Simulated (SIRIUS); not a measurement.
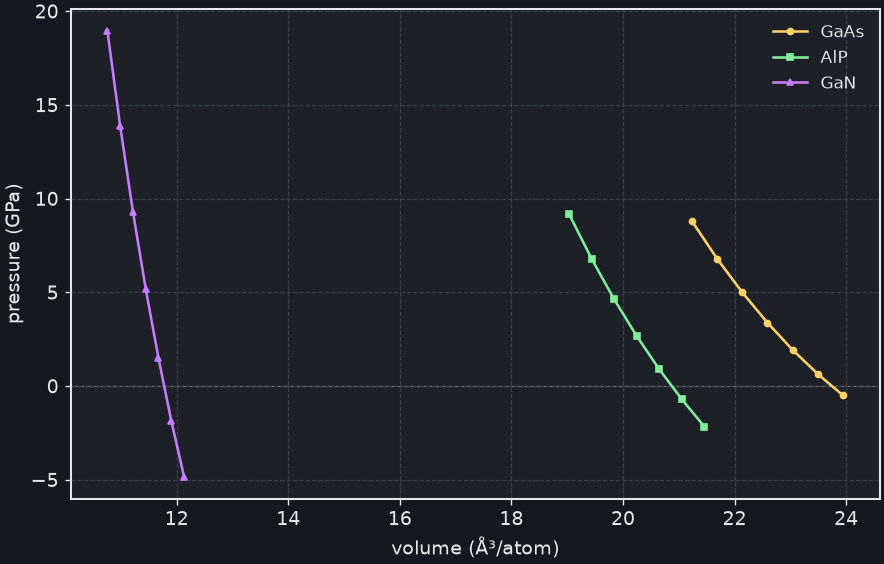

The picture above shows the pressure against volume, with one curve for each compound, for AlP, GaAs and GaN (all in space group F-43m (No. 216)).

Method: plane-wave DFT, no spin polarisation; energies at scaled volumes of the given cell, shape and fractions fixed, counted from the fit's minimum, third-order Birch-Murnaghan fit (SIRIUS 7.10.0). Level: PBE.

occupations Fermi–Dirac; smearing width 0.05 eV; potentials dojo sr pbe 0.4.1 standard.

Settings that differ: GaAs: density cutoff 4610 eV, wave cutoff 1150 eV, k mesh 8×8×8; AlP: density cutoff 2440 eV, wave cutoff 611 eV, k mesh 8×8×8; GaN: density cutoff 4610 eV, wave cutoff 1150 eV, k mesh 10×10×10.

The numbers behind the figure:

GaAs:
```json
{"volume (Å³/atom)": "21.23", "pressure (GPa)": "8.81"}
{"volume (Å³/atom)": "21.69", "pressure (GPa)": "6.80"}
{"volume (Å³/atom)": "22.14", "pressure (GPa)": "5.00"}
{"volume (Å³/atom)": "22.59", "pressure (GPa)": "3.38"}
{"volume (Å³/atom)": "23.04", "pressure (GPa)": "1.93"}
{"volume (Å³/atom)": "23.49", "pressure (GPa)": "0.64"}
{"volume (Å³/atom)": "23.95", "pressure (GPa)": "-0.50"}
```

AlP:
```json
{"volume (Å³/atom)": "19.03", "pressure (GPa)": "9.19"}
{"volume (Å³/atom)": "19.44", "pressure (GPa)": "6.80"}
{"volume (Å³/atom)": "19.84", "pressure (GPa)": "4.63"}
{"volume (Å³/atom)": "20.25", "pressure (GPa)": "2.67"}
{"volume (Å³/atom)": "20.65", "pressure (GPa)": "0.89"}
{"volume (Å³/atom)": "21.06", "pressure (GPa)": "-0.71"}
{"volume (Å³/atom)": "21.46", "pressure (GPa)": "-2.17"}
```

GaN:
```json
{"volume (Å³/atom)": "10.76", "pressure (GPa)": "18.94"}
{"volume (Å³/atom)": "10.99", "pressure (GPa)": "13.87"}
{"volume (Å³/atom)": "11.21", "pressure (GPa)": "9.30"}
{"volume (Å³/atom)": "11.44", "pressure (GPa)": "5.19"}
{"volume (Å³/atom)": "11.67", "pressure (GPa)": "1.49"}
{"volume (Å³/atom)": "11.90", "pressure (GPa)": "-1.84"}
{"volume (Å³/atom)": "12.13", "pressure (GPa)": "-4.83"}
```

Timing: 3 timed runs behind this (PBE equation of state; inputs of 2 atoms) needed 1.8 to 8.6 min of wall time each, on one thread of Arm Neoverse V1. The hosts were shared with other jobs.
